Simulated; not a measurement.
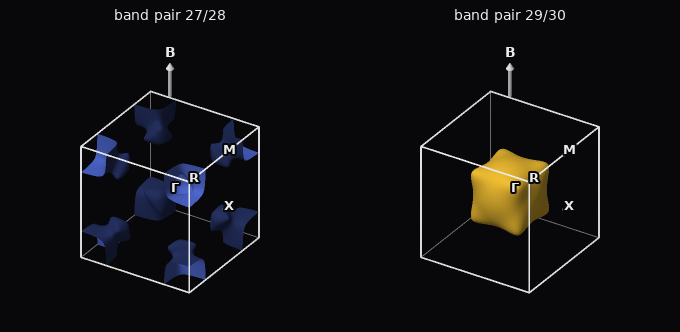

Bands of ThTe (Pm-3m) with a closed pocket at the Fermi level (other bands may have more); the arrow B points along ⟨100⟩. Each panel holds one band. The brighter face of a sheet looks towards empty states. Conventional cell: a = 3.84 Å, b = 3.84 Å, c = 3.84 Å, α = 90.00°, β = 90.00°, γ = 90.00°.

Method: DFT PBE, spin-orbit coupling, plane waves, PAW; levels and slopes on a dense k mesh at the converged density. Non-magnetic. With an inversion centre and no moment every band is doubly degenerate; a pair is shown and named once. Mesh 28×28×28, interpolated with the band slopes. Unrelaxed database geometry.

**Estimate the largest cross-section normal to ⟨100⟩, and the quantum-oscillation frequency for a field along ⟨100⟩, of the pocket of band pair 27/28 at R and the pocket of band pair 29/30 at Γ.**

The hole pocket of band pair 27/28 at R: about 0.65 Å⁻², so F = ħA/2πe ≈ 6.8 kT; it holds 0.22 holes per cell. The electron pocket of band pair 29/30 at Γ: about 0.66 Å⁻², so F = ħA/2πe ≈ 6.9 kT; it holds 0.22 electrons per cell.

Necks and pockets thinner than about two mesh steps aren't resolved, so separate pockets may in truth be joined.

Time and hardware: the run behind this (2 atoms in its input) took 2 min (wall time) on one thread of AMD EPYC 9R45 (Zen 5), with a peak memory of 1.5 GiB. The command was `dft run input.yaml --threads 1 --pin off --max-ram 3072MiB --backend cpu --events-out ev --progress --plain --runs-dir out`. The host was shared, so the time is rough. The program was a development build.
